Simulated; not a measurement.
```
CELL_PARAMETERS angstrom
4.30287 0.00000 0.00000
-2.15143 3.72639 0.00000
0.00000 0.00000 7.78118
ATOMIC_POSITIONS crystal
Ge 0.00000 0.00000 0.00000
I 0.33333 0.66667 0.22395
I 0.66667 0.33333 0.77605
```

Space group P-3m1.

Method: DFT PBE, scalar-relativistic, plane waves, PAW.

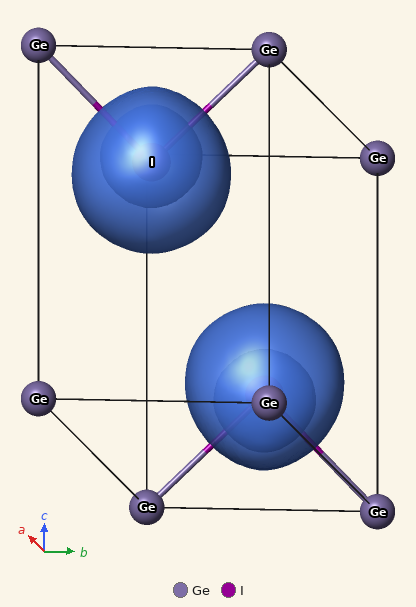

GeI₂. Isosurface of the ELF at 0.65 (blue), seen at an oblique angle. Only the valence region is drawn (cores and ρ < 0.01 e/Å³ removed). Sticks mark near contacts.

**What do the ELF domains correspond to?**

At this value the surface marks out two regions wrapped around I (the valence shell of each), counted in one cell of 3 atoms. Any copies at cell faces, edges or corners count once.

Values along some short contacts:
Ge–I (3.03 Å): the ELF is about 0.50 at the midpoint and 0.40 at its lowest between the atoms.

**Does the calculation give a band gap?**

It is gapped, with a Kohn–Sham gap of 2.0 eV at the computed k-points (the band edges may lie off the mesh, which would make the gap smaller).

Run time: a run of the PBE cell relaxation behind this (3 atoms in its input) took 21 s (wall time) on one thread of Arm Neoverse V1. The command was `dft run input.yaml --threads 1 --pin off --max-ram 2560MiB --backend cpu --events-out ev --progress --plain --runs-dir out`. The host was shared, so the time is rough. The program was a development build.
